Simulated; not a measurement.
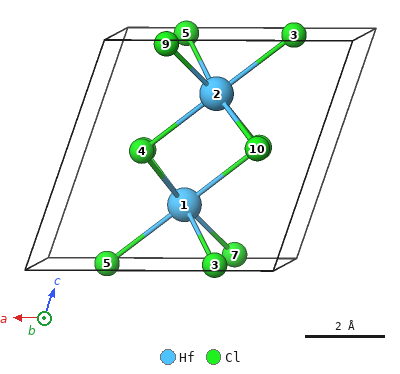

This is the input geometry for a relaxation of a crystal of HfCl₄ (set up in P2/c). A ball-and-stick model of the cell of the calculation, seen from a free direction.

The calculation used DFT PBE+D3(BJ), scalar-relativistic, plane waves, PAW.

Input file:
```yaml
crystal:
  lattice:
    - [6.327, 0.0, 0.0]
    - [0.0, 7.377, 0.0]
    - [-2.0236375362, 0.0, 5.8604514435]
  atoms:
    - { symbol: Hf, position: [0.5, 0.33737, 0.25] }
    - { symbol: Hf, position: [0.5, 0.66263, 0.75] }
    - { symbol: Cl, position: [0.2742, 0.6063, 0.0029] }
    - { symbol: Cl, position: [0.7258, 0.6063, 0.4971] }
    - { symbol: Cl, position: [0.7258, 0.3937, 0.9971] }
    - { symbol: Cl, position: [0.2742, 0.3937, 0.5029] }
    - { symbol: Cl, position: [0.2443, 0.1375, 0.0233] }
    - { symbol: Cl, position: [0.7557, 0.1375, 0.4767] }
    - { symbol: Cl, position: [0.7557, 0.8625, 0.9767] }
    - { symbol: Cl, position: [0.2443, 0.8625, 0.5233] }
basis:
  ecutwfc: 420
kpoints:
  mp_grid: { grid: [4, 4, 4] }
hamiltonian:
  xc: pbe
  dispersion: d3bj
scf:
  occupations: { method: gaussian, width: 0.02 }
output:
  forces: true
  stress: true
  eigenvalues: true
relax:
  adjacent_minimum: "off"
  f_tol: 0.02
  max_steps: 70
  cell: { stress_tol: 0.1 }
```

Launched with:
```bash
dft run input.yaml --threads 2 --pin off --max-ram 5120MiB --backend cpu --events-out ev --progress --plain --runs-dir out
```

Where does the relaxation end?

Answer. After 3 accepted moves (4 points after the start) the energy has fallen by 2.3 meV per atom. Largest force component: 0.2 eV/Å at the start, 0.0076 eV/Å at the end. The pressure goes from 1.17 to 0.01 GPa. At 1 point the geometry stayed and the basis and grid were re-selected for the new cell (energy shift of less than 0.05 meV per atom at most each time). The largest moves relative to the cell, 0.019 Å, are those of Cl7, Cl8, Cl9 and Cl10. Cl7 goes along [1 0 −3]. By element the largest moves are Cl 0.019 Å, Hf 0.003 Å. The drawn cell changes as follows: a 6.327 → 6.351 Å (+0.4 %), b 7.377 → 7.415 Å (+0.5 %), c 6.200 → 6.207 Å (+0.1 %), β 109.1° → 108.8°; the volume changes by +1.2 %. Among the contacts that change: Hf1–Cl3 2.626 → 2.654 Å, Hf1–Cl7 2.298 → 2.314 Å, Hf1–Cl5 2.477 → 2.487 Å. The space group stays P2/c (No. 13).

Run time: the PBE+D3(BJ) cell relaxation behind this (10 atoms in its input) needed 89 s on 2 threads of Arm Neoverse V1, with a peak memory of 0.81 GiB. The host was shared, and the program was a development build.
